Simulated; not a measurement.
ScAl₃: several calculations on one system

### A change

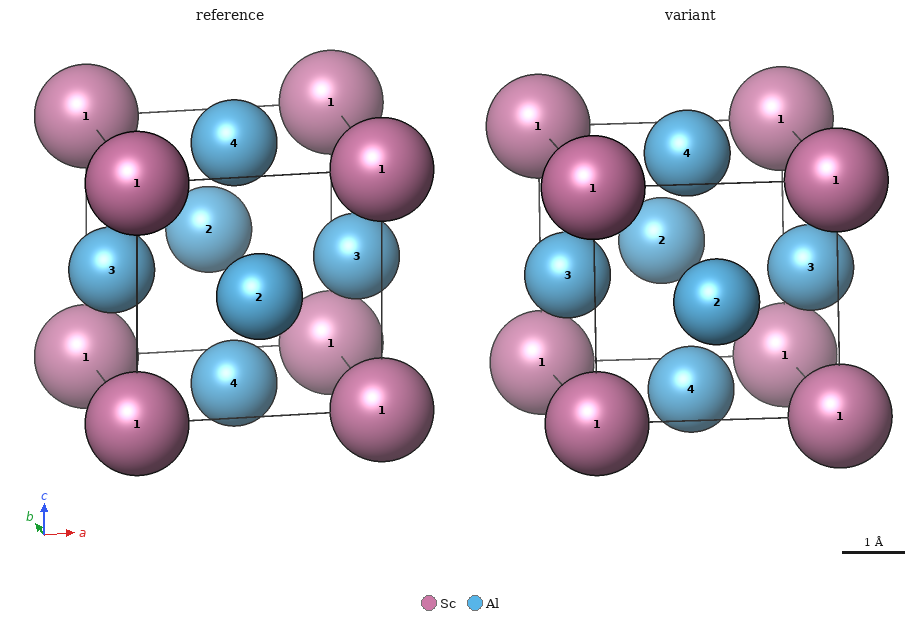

Left: a symmetric starting cell of ScAl₃. Right: the same structure after one change, at the same scale. The picture is a spheres-only view of the cell of the calculation, seen slightly off an axis.

These are results of DFT PBE, scalar-relativistic, plane waves, PAW, not measurements. Settings: plane-wave cutoff 420 eV; k-point mesh 9 × 9 × 9; occupations gaussian; smearing width 0.1 eV; no spin polarisation.

What was changed?

Answer. The cell is strained by −5.1 % along [1 1 1] and +0.9 % across it (volume −3.4 %), the atoms keeping their fractional coordinates. No relaxation follows. The starting cell wasn't computed here and needn't be at equilibrium, so the pressure needn't be due to the change alone.

What does the change do?

Answer. Among the bonded contacts that change: Al–Sc 2.891 → 2.802 to 2.916 Å, Al–Al 2.891 → 2.802 to 2.916 Å. The space group (tolerance 0.01 Å) goes from Pm-3m (No. 221) to R-3m (No. 166). The pressure is 5.1 GPa (not all of it need come from the change, since the unchanged cell can be under pressure at this level too). The principal stresses (compression positive) are 11.8 GPa along [1 1 1] and 1.8 GPa across it. All forces vanish by symmetry.

### A change

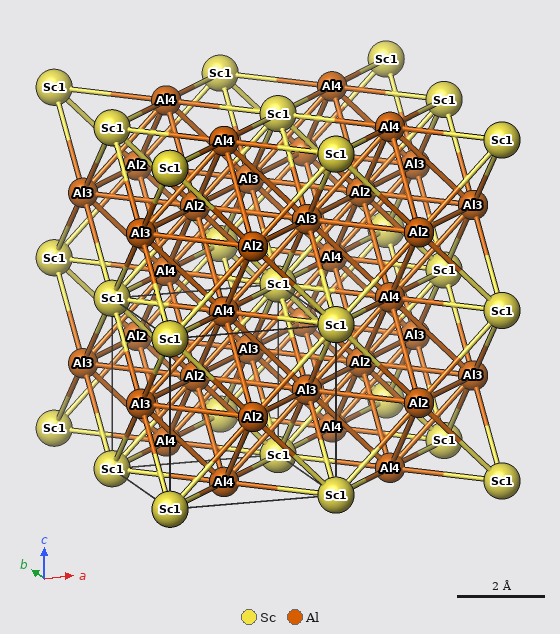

This is a symmetric starting cell of ScAl3. A ball-and-stick model of the cell of the calculation, repeated 2 × 2 × 2 with one cell outlined, seen slightly off an axis.

Level of theory: DFT LDA, scalar-relativistic, plane waves, PAW. Settings: plane-wave cutoff 420 eV; k-point mesh 10 × 10 × 10; occupations gaussian; smearing width 0.1 eV; no spin polarisation.

The variant: All lengths are scaled by +1.8 % (volume +5.4 %), the atoms keeping their fractional coordinates. No relaxation follows. The starting cell wasn't computed here and needn't be at equilibrium, so the pressure needn't be due to the change alone.

The input:
```yaml
crystal:
  lattice:
    - [4.1596702095, 0.0, 0.0]
    - [0.0, 4.1596702095, 0.0]
    - [0.0, 0.0, 4.1596702095]
  atoms:
    - { symbol: Sc, position: [0.0, 0.0, 0.0] }
    - { symbol: Al, position: [0.5, 0.0, 0.5] }
    - { symbol: Al, position: [0.0, 0.5, 0.5] }
    - { symbol: Al, position: [0.5, 0.5, 0.0] }
basis:
  ecutwfc: 420
kpoints:
  mp_grid: { grid: [10, 10, 10] }
hamiltonian:
  xc: lda
scf:
  occupations: { method: gaussian, width: 0.1 }
output:
  forces: true
  stress: true
  eigenvalues: true
```

Launched with:
```bash
dft run input.yaml --threads 1 --pin off --max-ram 1331MiB --backend cpu --events-out ev --progress --plain --runs-dir out
```

### Predict the response.

Near-neighbour distances before and after: Al–Sc 2.891 → 2.941 Å, Al–Al 2.891 → 2.941 Å. The space group stays Pm-3m (No. 221). The pressure is −7.4 GPa (not all of it need come from the change, since the unchanged cell can be under pressure at this level too). All forces vanish by symmetry.

The changed structure in the same view:

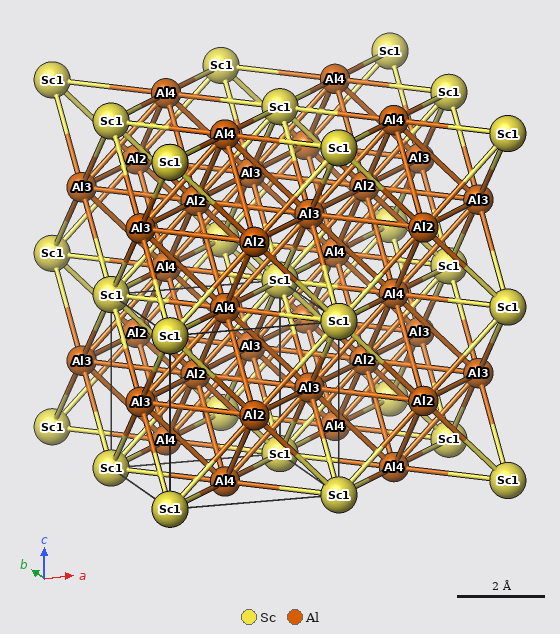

### Distortion

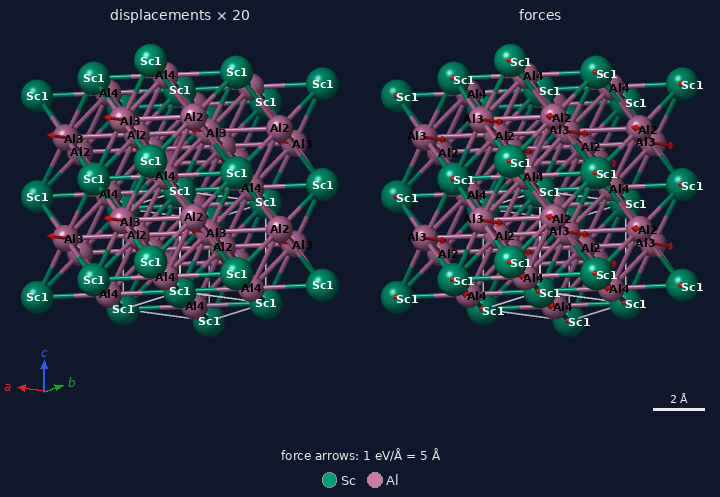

Left: a symmetric starting cell of ScAl3, with red arrows for the displacements applied to it. Right: the displaced structure with the computed forces. The picture is a ball-and-stick view of the cell of the calculation, repeated 2 × 2 × 2 with one cell outlined, seen from a free direction.

Method: DFT PBE, scalar-relativistic, plane waves, PAW. Set-up: plane-wave cutoff 420 eV; k-point mesh 10 × 10 × 10; occupations gaussian; smearing width 0.1 eV; no spin polarisation.

**How do the forces relate to the distortion?**

A single atom, Al3, is moved by 0.04 Å along +a. No relaxation follows. The starting cell wasn't computed here and needn't be at equilibrium, so the pressure needn't be due to the change alone. Among the bonded contacts that change: Al–Al 2.891 → 2.859 to 2.923 Å. The space group (tolerance 0.01 Å) goes from Pm-3m (No. 221) to P4mm (No. 99). The pressure is 1.2 GPa (not all of it need come from the change, since the unchanged cell can be under pressure at this level too). The largest force is 0.21 eV/Å, on Al3, along −a. The forces mostly point back along the displacements (cosine −0.86).

Wall-clock times with 4 atoms in the input: LDA single point, 5.9 s; PBE single point (2 runs), 8 to 24 s each. They ran on one thread (processor not recorded). The times give a sense of scale, and aren't a controlled comparison. The program was a development build.
